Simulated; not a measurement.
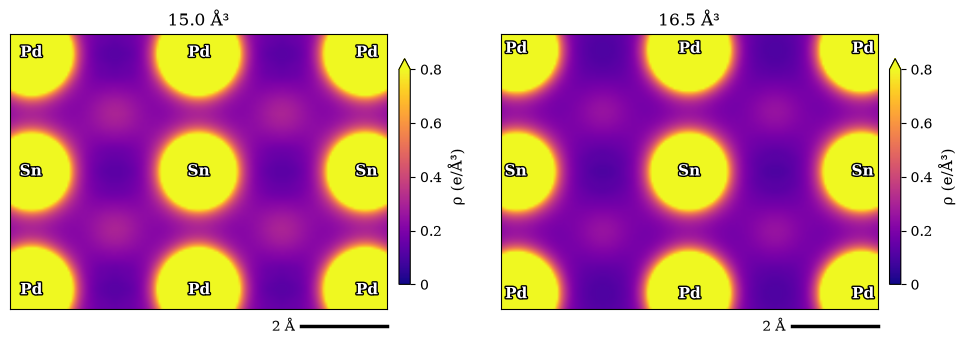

SnPd₃. The valence charge density (pseudo) of cells scaled evenly to different volumes (given per atom above each panel), on the (101) plane of each (indices in the axes of the cell below), at one length scale and on one colour scale.

These are results of an electronic-structure code, Kohn-Sham DFT of a periodic cell, PBE, built-in PAW, not measurements.

Core electrons are frozen (PAW), and the valence fields are smoothed inside the atomic spheres.

The largest cell:

```
CELL_PARAMETERS angstrom
4.04480 0.00000 0.00000
0.00000 4.04480 0.00000
0.00000 0.00000 4.04480
ATOMIC_POSITIONS crystal
Sn 0.00000 0.00000 0.00000
Pd 0.50000 0.00000 0.50000
Pd 0.00000 0.50000 0.50000
Pd 0.50000 0.50000 0.00000
```

| volume (Å³/atom) | Sn–Pd contact in the plane (Å) | ρ at its midpoint (e/Å³) | pressure (GPa) | 
| --- | --- | --- | --- |
| 14.98 | 2.767 | 0.307 | 18.4 | 
| 15.30 | 2.786 | ? | ? | 
| 16.54 | 2.860 | 0.263 | −0.6 | 

Question: What values belong in the row with question marks?

Answer: Over the known rows ln ρ falls by 1.66 per Å of Sn–Pd distance (the line through the two), which gives 0.297 e/Å³ at 2.786 Å; the calculation gives 0.298 e/Å³. For the pressure, a straight line in volume between the neighbouring rows gives 14.5 GPa; the calculation gives 13.6, lower because pressure rises ever faster on compression.

Run times: 3 timed runs behind this (PBE single point; inputs of 4 atoms) needed 1.4 to 1.6 s of wall time each, on 2 threads of Intel Xeon at 2.6 GHz (Ice Lake). Launch command: `dft run input.yaml --threads 2 --pin off --max-ram 5120MiB --backend cpu --events-out ev --progress --plain --runs-dir out`. The hosts were shared, so the times are rough. The program was a development build.
